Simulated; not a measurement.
Take the following structure.

```
K Fe F
1.0
     4.16531    0.00000    0.00000
     0.00000    4.16531    0.00000
     0.00000    0.00000    4.16531
K Fe F
1 1 3
Direct
  0.00000 0.00000 0.00000
  0.50000 0.50000 0.50000
  0.00000 0.50000 0.50000
  0.50000 0.00000 0.50000
  0.50000 0.50000 0.00000
```

Q: Interpret the file: composition, symmetry and coordination.

A: The structure is one of KFeF₃. The structure has Pm-3m (No. 221) symmetry and a primitive cubic lattice. The prototype is cubic perovskite. In the cell are 1 K, 1 Fe, 3 F, which makes 1 formula unit. The K atoms are each bonded to twelve F in a cuboctahedral arrangement at 2.95 Å. The Fe atoms are each bonded to six F in an octahedral arrangement at 2.08 Å. The neighbours of F are four K and two Fe in a distorted octahedral arrangement (2.95 Å to K, 2.08 Å to Fe). The bonds build a three-dimensional framework.

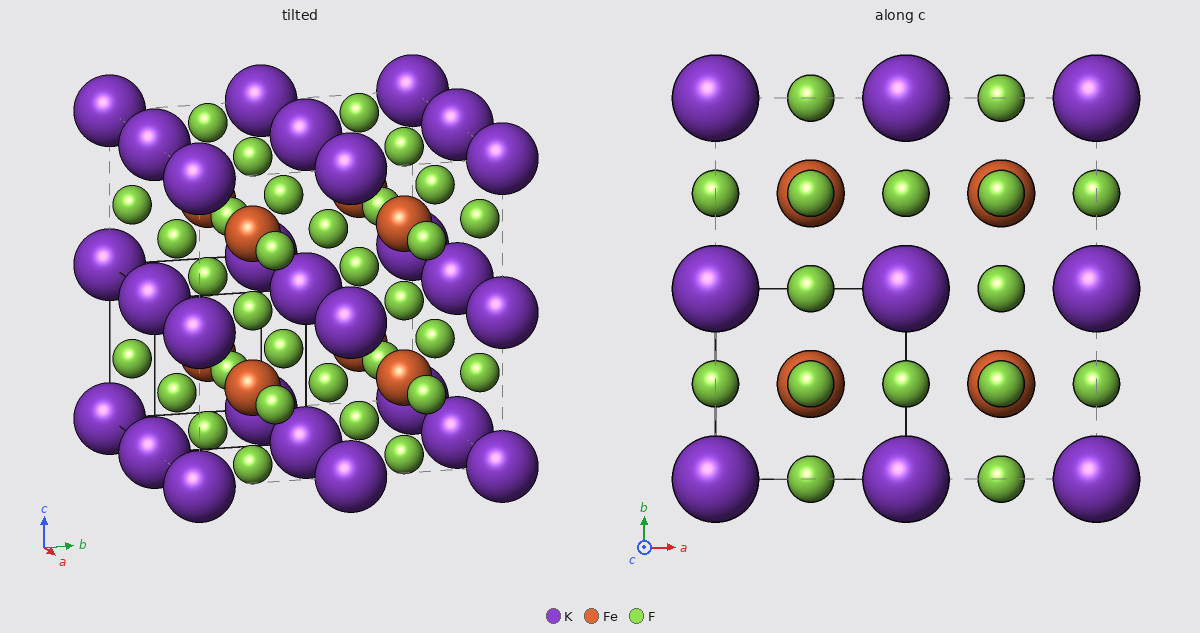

Drawn in the spheres-only manner and seen slightly off an axis and along the c axis. The drawing covers 2×2×2 cells, and the solid lines enclose one conventional unit cell. Colours: potassium purple, iron orange, fluorine green.

The structure was taken from a structure listed in the Materials Project. Earlier steps of the study may have refined or changed the cell and positions. It was set up as input for a calculation with the program.

Run time: the PBE relaxation behind this (5 atoms in its input) lasted 0.08 s of wall time on one thread (processor not recorded). The command was `dft run input.yaml --threads 1 --pin off --max-ram 1331MiB --backend cpu --events-out ev --progress --plain --runs-dir out`. The program was a development build.
